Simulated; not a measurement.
Single-point calculation of Ir

The run: single-point calculation of Ir (Fm-3m, 1 atom in the cell). Method and program: DFT r2SCAN, scalar-relativistic, plane waves, PAW, no spin polarisation.

The structure was made by swapping elements on the sites of another compound; it need not be a known phase. It belongs to a series of runs on one base structure; here: Pt -> Ir on all its sites. Figures and captions count atoms from 1; the log counts them from 0 in places.

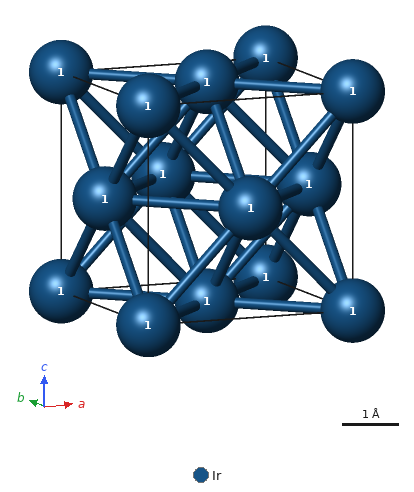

Fig. 1: The input geometry (ball-and-stick view of the cell 4 times as large as that of the calculation, set on its symmetry axes, seen slightly off an axis; atoms are numbered from 1 in the order of the input). An atom can appear more than once, as a periodic image. Near neighbours in the periodic cell (some may lie outside the picture): Ir has 12 Ir at 2.86 Å.

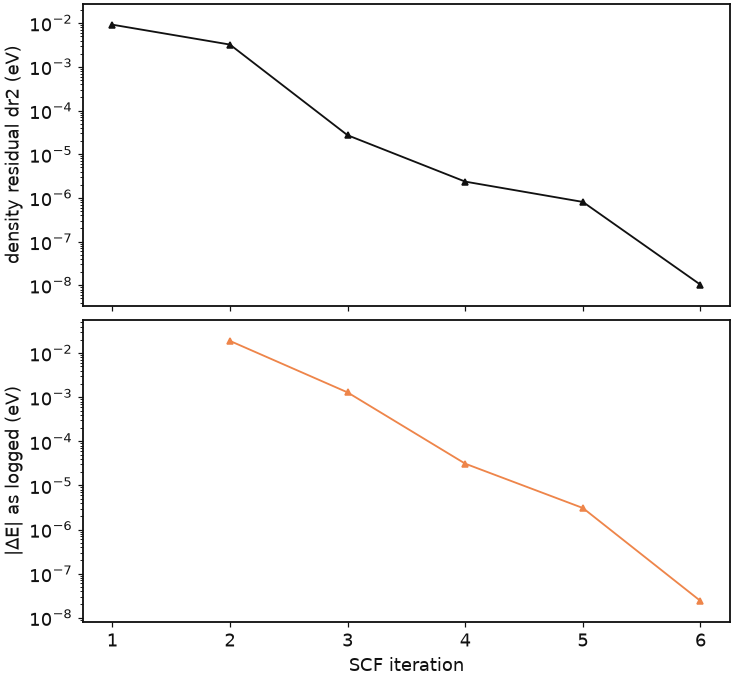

Fig. 2: Convergence of the self-consistent field: density residual dr2 and size of the energy change against the SCF iteration. The residual falls at every step.

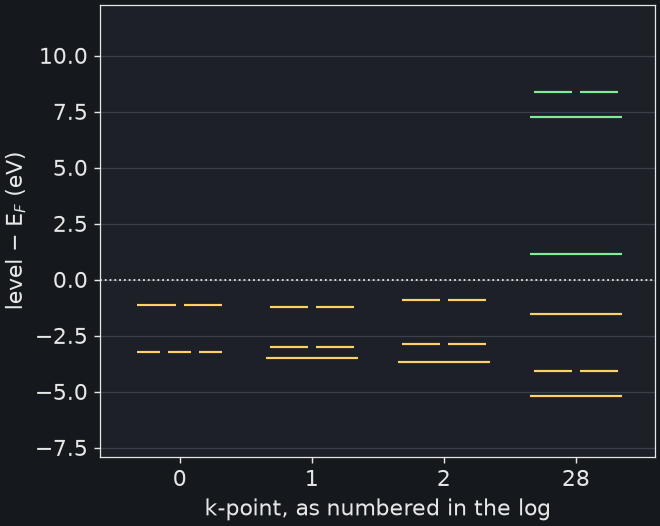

Fig. 3: Kohn–Sham levels near the Fermi level (dotted) at the few k-points that the log prints; levels within 0.02 eV of each other stand side by side. The system is metallic on the full mesh.

The input and output of the run follow.

### The input
```yaml
crystal:
  lattice:
    - [0.0, 2.0189070708, 2.0189070708]
    - [2.0189070708, 0.0, 2.0189070708]
    - [2.0189070708, 2.0189070708, 0.0]
  atoms:
    - { symbol: Ir, position: [0.0, 0.0, 0.0] }
basis:
  ecutwfc: 500
kpoints:
  mp_grid: { grid: [8, 8, 8] }
hamiltonian:
  xc: r2scan
scf:
  occupations: { method: gaussian, width: 0.1 }
output:
  forces: true
  stress: true
  eigenvalues: true
```

Run as:
```bash
dft run input.yaml --threads 1 --pin off --max-ram 2560MiB --backend cpu --events-out ev --progress --plain --runs-dir out
```

### The program's output
```
Engine: dft, x86_64-unknown-linux-gnu
Pseudopotentials: kind: paw
Pseudopotential: Ir, paw, valence charge 17, recommended cutoff 500 eV (meta_gga), Ir.paw
Functional definition: r2SCAN
  parameter k0 = 0.174
  parameter k1 = 0.065
  parameter a1 = 4.9479
  exchange = r2scan_x(k0 = k0, k1 = k1, a1 = a1)
  correlation = r2scan_c
Crystal: 1 atoms, lattice volume = 16.458 Å³
Basis set: ecut = 500 eV, 411 PW (Γ), exchange–correlation on 96×96×96 points (64 copies of the dense FFT grid, shifted against one another)
Bands: 13, of which v1, the nominal top of the filled ones, is band 9 counted from 1 (8 counted from 0)
Symmetry: 48 space group operations
Space group: Fm-3m (ITA 225), of the structure as read, at distance tolerance 2.5e-5 Å
k-points: 29 of 512
Non-local potential: Ir, projectors of the file, l = 0: 3, l = 1: 2, l = 2: 2, l = 3: 1
PAW form: soft (Blöchl's): semilocal exchange-correlation on the pseudo side does not see the compensation charge
PAW frozen core: Ir, regenerated for the run's functional (the file was generated under x = pbe(κ = 0.804, μ = 0.2195149727645171), c = pbe(β = 0.06672455060314922))
PAW one-centre angular grid: Ir, 590 points (default); XC on 160 Gauss nodes
Initial density: superposition of atomic densities (neutral atoms: chi_scale 0, normalization atom), corrected by the library's trained network
Initial wavefunctions: pseudopotential atomic-orbital guess
Functional: x = r2scan, c = r2scan; τ floored in thin density (d = 2e-4 eV/Å³)
SCF iter   1: F=—  HF=-11948.338624 eV  |F-HF|=—  |Δ(HF+E_count)|=         —  Δρ=1.40e-2  dr2=9.22e-3  dr2_τ=2.51e-2  ethr=1.77e-3  ⟨swp⟩=5.0  Hψ=2212  notcnv=0
preconditioner: auto → none  [metal: Δε(μ)=0.067 eV  Ē_g=13.126 eV  σ=0.100 eV  W_gap=0.36  n_scr=8 (ndim 8)  ℏωp=27.5 eV  f_vac=0.000  D(μ)=1.69/eV (n_scr^D=14)  sad-step TF]
SCF iter   2: F=—  HF=-11948.357632 eV  |F-HF|=—  |Δ(HF+E_count)|=   1.90e-2  Δρ=8.63e-3  dr2=3.23e-3  dr2_τ=3.99e-4  ethr=5.42e-5  ⟨swp⟩=2.4  Hψ=820  notcnv=0  defer=9
SCF iter   3: F=—  HF=-11948.358919 eV  |F-HF|=—  |Δ(HF+E_count)|=   1.29e-3  Δρ=6.19e-4  dr2=2.72e-5  dr2_τ=1.41e-5  ethr=1.90e-5  ⟨swp⟩=2.0  Hψ=507  notcnv=0  defer=9
SCF iter   4: F=—  HF=-11948.358950 eV  |F-HF|=—  |Δ(HF+E_count)|=   3.12e-5  Δρ=1.74e-4  dr2=2.36e-6  dr2_τ=4.62e-7  ethr=1.60e-7  ⟨swp⟩=2.1  Hψ=519  notcnv=0  defer=9
SCF iter   5: F=—  HF=-11948.358953 eV  |F-HF|=—  |Δ(HF+E_count)|=   3.08e-6  Δρ=8.00e-5  dr2=8.09e-7  dr2_τ=1.44e-7  ethr=1.39e-8  ⟨swp⟩=2.4  Hψ=572  notcnv=0  defer=9
SCF iter   6: F=-11948.358953 eV  HF=-11948.358953 eV  |F-HF|=1.02e-8  |Δ(HF+E_count)|=   2.40e-8  Δρ=1.01e-5  dr2=1.03e-8  dr2_τ=9.17e-10  ethr=5.88e-10  ⟨swp⟩=4.0  Hψ=1496  notcnv=0
SCF 1 converged in 6 iterations: F = -11948.358953 eV  dr2 = 1.03e-8
  greatest PAW one-centre occupation: 1.000 electrons in one spin orbital (limit 2), on the Ir atom at site 0 (counted from 0), in its partial waves of l = 0
SCF converged after 6 iterations
Free energy (F): -11948.358953 eV
Harris-Foulkes:  -11948.358953 eV  (|F-HF|=1.02e-8)
Internal energy: -11948.350821 eV  (E = F + TS)
E sigma→0 (E₀):  -11948.354887 eV
Entropy (-TS):   -0.008133 eV (-8.133 meV/atom)
Fermi energy:    21.076032 eV
--- Per-component energies (eV) ---
  E_band       = -166.929134
  E_kinetic    = 617.994280
  E_local      = -1239.598850  (includes V_loc(G=0)·N_el)
  E_nonlocal   = 73.794727
  E_hartree    = 464.764710
  E_xc         = -253.072818
  E_vxc        = -330.085467  (∫ρ·V_xc dr)
  E_paw        = -9249.264831  (= ΣΔE_a)
  E_vpaw       = -239.136722  (= ΣTr[D̂ρ^β])
  E_aug_tail   = -0.000018  (compensation charges beyond the density's cutoff)
  E_vtau       = 20.570867  (kinetic-family band-sum trace: ∫τ·v_τ [+ j·A + Jᵃ·Aᵃ] dr)
  E_ewald      = -2362.651126
  E_core_change = -0.316894  (= ΣΔE_core)
  E_smearing   = -0.008133  (= −TS)
  E_closure    = 0.000000  (closes the sum)
  Σ components = -11948.358953   (vs F -11948.358953, Δ=0.00e0)
--- Forces (eV/Å), atoms counted from 1 ---
  atom   1  Ir    -0.00000000     0.00000000     0.00000000
  max |Σ_I F_I| component: 3.18e-32 eV/Å
--- Stress (GPa, compression-positive) ---
      -37.190129       0.000000      -0.000000
        0.000000     -37.190129       0.000000
       -0.000000       0.000000     -37.190129
  P = ⅓ Tr σ = -37.1901 GPa (-371.901 kbar)
--- Band table (eV; the first three rows and the last of 29) ---
  k-point 0: bands = ["-73.4849", "-29.4464", "-29.4464", "-29.4464", "11.0904", "17.8609", "17.8609", "17.8609", "19.9619", "19.9619", "35.6212", "40.5869", "40.5869"]
  k-point 1: bands = ["-73.4795", "-29.5200", "-29.4569", "-29.4569", "11.6979", "17.5989", "18.0806", "18.0806", "19.8597", "19.8597", "36.5167", "38.2706", "41.5102"]
  k-point 2: bands = ["-73.4667", "-29.6950", "-29.4821", "-29.4821", "13.1479", "17.4195", "18.2103", "18.2103", "20.1671", "20.1671", "34.5390", "37.4097", "43.5561"]
  k-point 28: bands = ["-73.4365", "-29.7722", "-29.7722", "-29.6345", "15.8902", "16.9870", "16.9870", "19.5408", "22.2326", "28.3472", "29.4530", "29.4530", "33.3957"]
```

### Results in brief

| quantity | value |
| --- | --- |
| outcome | converged |
| space group (tolerance 0.01 Å) | Fm-3m (225) |
| electrons treated | 17 |
| free energy | −11948.3590 eV |
| Fermi energy | 21.076 eV |
| gap on the k-point mesh | none (metallic) |
| pressure | −37.19 GPa |
| largest force (length of the vector) | under 0.001 eV/Å |
| hardware | 1 thread of AMD EPYC (Zen 3), 32 GiB of memory available, shared host |
| wall time | 1.2 s |
| peak memory | 0.38 GiB |

### Notes

Spin–orbit coupling is left out, which matters for Ir. The cell is under a tension of 37 GPa at this level, so it is not at its volume of zero pressure.
